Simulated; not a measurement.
# Run report: HfN, phonon calculation

The run: phonon calculation of HfN (Fm-3m, 2 atoms in the cell). Method and program: DFT PBE, scalar-relativistic, plane waves, PAW, no spin polarisation.

The structure derives from an entry of the Crystallography Open Database. It belongs to a series of runs on one base structure; here: zone-centre phonons at 2 GPa. Figures and captions count atoms from 1; the log counts them from 0 in places.

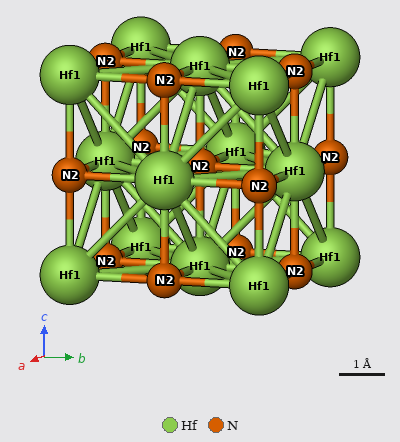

Figure 1. The structure as given in the input (ball-and-stick view of the cell 4 times as large as that of the calculation, set on its symmetry axes, seen slightly off an axis; atoms are numbered from 1 in the order of the input).

Input file:
```yaml
crystal:
  lattice:
    - [0.0, 2.2686863592, 2.2686863592]
    - [2.2686863592, 0.0, 2.2686863592]
    - [2.2686863592, 2.2686863592, 0.0]
  atoms:
    - { symbol: Hf, position: [0.0, 0.0, 0.0] }
    - { symbol: "N", position: [0.5, 0.5, 0.5] }
basis:
  ecutwfc: 420
kpoints:
  mp_grid: { grid: [16, 16, 16] }
hamiltonian:
  xc: pbe
scf:
  occupations: { method: fermi_dirac, width: 0.15 }
output:
  eigenvalues: true
phonons:
  method: dfpt
  eigenvectors: true
```

Launch command:
```bash
dft run input.yaml --threads 1 --pin off --max-ram 3072MiB --backend cpu --events-out ev --progress --plain --runs-dir out
```

What the program printed:
```
Engine: dft, x86_64-unknown-linux-gnu
Pseudopotentials: kind: paw
Pseudopotential: Hf, paw, valence charge 26, recommended cutoff 420 eV (normal), Hf.paw
Pseudopotential: N, paw, valence charge 5, recommended cutoff 420 eV (normal), N.paw
Functional definition: PBE
  parameter kappa = 0.804
  parameter beta = 0.06672455060314922
  exchange = pbe_x(kappa = kappa, mu = beta*pi^2/3)
  correlation = pbe_c(beta = beta)
Crystal: 2 atoms, lattice volume = 23.354 Å³
Basis set: ecut = 420 eV, 459 PW (Γ), exchange–correlation on 48×48×48 points (8 copies of the dense FFT grid, shifted against one another)
Bands: 20, of which v1, the nominal top of the filled ones, is band 16 counted from 1 (15 counted from 0)
Symmetry: 48 space group operations
k-points: 349 of 4096 (irreducible under 8 space group operations, time reversal used)
Non-local potential: Hf, projectors of the file, l = 0: 3, l = 1: 2, l = 2: 2, l = 3: 3
Non-local potential: N, projectors of the file, l = 0: 2, l = 1: 2, l = 2: 1
PAW form: soft (Blöchl's): semilocal exchange-correlation on the pseudo side does not see the compensation charge
PAW one-centre angular grid: Hf, 590 points (default); XC on 64 Gauss nodes
PAW one-centre angular grid: N, 110 points (default); XC on 64 Gauss nodes
Initial density: superposition of atomic densities (neutral atoms: chi_scale 0, normalization atom), corrected by the library's trained network
Initial wavefunctions: pseudopotential atomic-orbital guess
Functional: x = pbe(κ = 0.804, μ = 0.2195149727645171), c = pbe(β = 0.06672455060314922)
SCF iter   1: F=—  HF=-16108.712815 eV  |F-HF|=—  |Δ(HF+E_count)|=         —  Δρ=5.65e-3  dr2=9.21e-3  ethr=1.77e-3  ⟨swp⟩=4.8  Hψ=28338  notcnv=0
preconditioner: auto → Kerker (q_TF=auto, 2.860 Å⁻¹)  [metal: Δε(μ)=0.010 eV  Ē_g=18.966 eV  σ=0.150 eV  W_gap=0.02  n_scr=14 (ndim 8)  ℏωp=41.4 eV  f_vac=0.000  D(μ)=0.59/eV (n_scr^D=0)]
SCF iter   2: F=—  HF=-16108.710491 eV  |F-HF|=—  |Δ(HF+E_count)|=   2.32e-3  Δρ=1.36e-3  dr2=4.42e-4  ethr=2.97e-5  ⟨swp⟩=1.8  Hψ=10461  notcnv=0
SCF iter   3: F=—  HF=-16108.710350 eV  |F-HF|=—  |Δ(HF+E_count)|=   1.41e-4  Δρ=7.43e-4  dr2=8.64e-5  ethr=1.43e-6  ⟨swp⟩=2.2  Hψ=10410  notcnv=0
SCF iter   4: F=—  HF=-16108.710336 eV  |F-HF|=—  |Δ(HF+E_count)|=   1.37e-5  Δρ=3.61e-4  dr2=1.27e-5  ethr=2.79e-7  ⟨swp⟩=2.0  Hψ=12442  notcnv=0
SCF iter   5: F=—  HF=-16108.710323 eV  |F-HF|=—  |Δ(HF+E_count)|=   1.27e-5  Δρ=7.51e-5  dr2=5.84e-7  ethr=4.10e-8  ⟨swp⟩=3.2  Hψ=14734  notcnv=0
SCF iter   6: F=—  HF=-16108.710323 eV  |F-HF|=—  |Δ(HF+E_count)|=   1.22e-7  Δρ=8.12e-6  dr2=7.56e-9  ethr=1.88e-9  ⟨swp⟩=2.0  Hψ=12436  notcnv=0
SCF iter   7: F=—  HF=-16108.710323 eV  |F-HF|=—  |Δ(HF+E_count)|=   2.44e-8  Δρ=3.50e-6  dr2=1.99e-9  ethr=2.44e-11  ⟨swp⟩=2.2  Hψ=11902  notcnv=0
SCF iter   8: F=—  HF=-16108.710323 eV  |F-HF|=—  |Δ(HF+E_count)|=   1.74e-9  Δρ=5.33e-7  dr2=4.39e-11  ethr=6.40e-12  ⟨swp⟩=2.3  Hψ=12511  notcnv=0
SCF iter   9: F=-16108.710323 eV  HF=-16108.710323 eV  |F-HF|=1.82e-12  |Δ(HF+E_count)|=  3.27e-11  Δρ=1.62e-7  dr2=4.83e-12  ethr=1.00e-12  ⟨swp⟩=6.0  Hψ=33868  notcnv=0
SCF 1 converged in 9 iterations: F = -16108.710323 eV  dr2 = 4.83e-12
  greatest PAW one-centre occupation: 0.998 electrons in one spin orbital (limit 2), on the Hf atom at site 0 (counted from 0), in its partial waves of l = 0
DFPT response loops at Γ: preconditioner auto → Kerker (q_TF=auto, 2.860 Å⁻¹) (partly filled bands, converged f_vac=0.000); β = 1.00, the filter's whole step (`scf.mixing.beta` (0.50) is not read by the response loops under this deck's `scf.mixing.preconditioner`; to damp them name `kerker` or `kerker_dos`, under which they read `scf.mixing.beta`, and type it under 1.00, their step now; both keys bind the ground state too); Broyden in place of MSR1
SCF converged after 9 iterations
Free energy (F): -16108.710323 eV
Harris-Foulkes:  -16108.710323 eV  (|F-HF|=1.82e-12)
Internal energy: -16108.666054 eV  (E = F + TS)
E sigma→0 (E₀):  -16108.688188 eV
Entropy (-TS):   -0.044270 eV (-22.135 meV/atom)
Fermi energy:    23.592440 eV
--- Per-component energies (eV) ---
  E_band       = 172.130199
  E_kinetic    = 556.332517
  E_local      = -4755.972724  (includes V_loc(G=0)·N_el)
  E_nonlocal   = -1198.543335
  E_hartree    = 2255.104099
  E_xc         = -361.530989
  E_vxc        = -344.699674  (∫ρ·V_xc dr)
  E_paw        = -7054.572030  (= ΣΔE_a)
  E_vpaw       = 1404.805215  (= ΣTr[D̂ρ^β])
  E_aug_tail   = 0.000097  (compensation charges beyond the density's cutoff)
  E_ewald      = -5549.483687
  E_smearing   = -0.044270  (= −TS)
  E_closure    = 0.000000  (closes the sum)
  Σ components = -16108.710323   (vs F -16108.710323, Δ=0.00e0)
--- Band table (eV; the first three rows and the last of 349) ---
  k-point 0: bands = ["-39.1963", "-7.6065", "-7.6065", "-7.6065", "6.1297", "10.8629", "10.8629", "10.8629", "10.8933", "10.9890", "10.9890", "10.9890", "20.6473", "20.6473", "20.6473", "23.2245", "23.2245", "23.2245", "25.2204", "25.5075"]
  k-point 1: bands = ["-39.1941", "-7.6448", "-7.6097", "-7.6097", "6.2156", "10.8638", "10.8661", "10.8661", "10.8952", "10.9863", "10.9863", "10.9891", "20.2380", "20.4094", "20.4094", "23.3415", "23.3595", "23.3595", "25.5153", "25.8084"]
  k-point 2: bands = ["-39.1879", "-7.7521", "-7.6188", "-7.6188", "6.4620", "10.8677", "10.8752", "10.8752", "10.9009", "10.9787", "10.9787", "10.9894", "19.3264", "19.8578", "19.8578", "23.5389", "23.7126", "23.7126", "26.2608", "26.5894"]
  k-point 348: bands = ["-39.1197", "-8.1376", "-8.1376", "-7.9369", "7.7530", "10.9117", "10.9224", "10.9224", "10.9444", "10.9444", "10.9677", "11.0086", "17.4914", "18.1073", "18.1073", "24.6943", "24.6943", "28.9757", "29.0100", "29.6255"]
--- Phonons (Γ-DFPT): 2 representative perturbations + reference, on 349 of 4096 k-points (Σ response iterations 7) ---
  k mesh reduced under 8 symmetry operations, with k and −k counted as one. Each operation leaves every solved perturbation unchanged. A smaller set is not used because it would not reduce the number of displacements times k-points to solve
  ASR residual: 4.003e-4 → 0.000e0 eV/Å²; symmetrization residual: 1.600e-6 eV/Å²
  ASR residual per site (eV/Å²): 4.00e-4 1.90e-4
  Γ frequencies (cm⁻¹): 0.00 0.00 0.00 484.54 484.54 484.54
  non-analytic LO–TO correction: not included (Born effective charges unavailable; polar crystals: no LO–TO splitting at Γ)
```

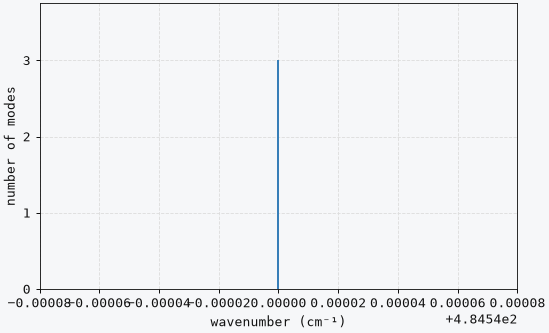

Figure 2. Optical phonons at the zone centre (no LO–TO term); neighbouring modes closer than 3 cm⁻¹ are counted in one stick. 3 modes from 485 to 485 cm⁻¹, none imaginary.

Summary:

```tsv
quantity	value
outcome	converged
space group (tolerance 0.01 Å)	Fm-3m (225)
electrons treated	31
free energy	−16108.7103 eV
Fermi energy	23.592 eV
gap on the k-point mesh	none (metallic)
hardware	1 thread of Intel Xeon @ 2.50GHz (Skylake/Cascade Lake), 189 GiB of memory available, shared host
wall time	2.1 min
peak memory	0.81 GiB
```

Remarks:

Results are sensitive to the k-point mesh. Spin–orbit coupling is left out, which matters for Hf. The cell holds an odd number of electrons but the run has no spin polarisation.
